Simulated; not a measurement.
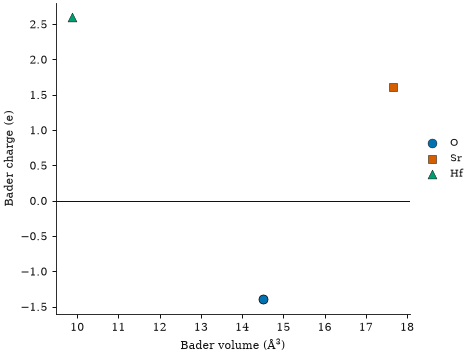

Bader charges of the atoms (positive: electrons lost), against the volumes of their basins.

Calculation on SrHfO$_{3}$, space group Pm-3m, 5 atoms in the cell, a database entry, rescaled.

Level of theory: DFT with PBE, PAW plane waves, no spin polarisation, 6×6×6 k mesh, 420 eV cutoff, Fermi-Dirac smearing of 0.1 eV.

**What are the charges by element?**

The Bader charges are Hf +2.59 e, Sr +1.61 e and O −1.40 e. Summed over the cell, Hf gives up most (2.6 e) and O takes most (4.2 e).

**Which atoms take the most room?**

Sr has the largest basins, 17.7 Å³ on average, and Hf the smallest, 9.9 Å³.

Spin-orbit coupling is left out, which matters for Hf.

Run time: the run behind this (5 atoms in its input) took 52 s on one thread of Arm Neoverse V1, with a peak memory of 0.43 GiB. The host was shared, and the program was a development build.
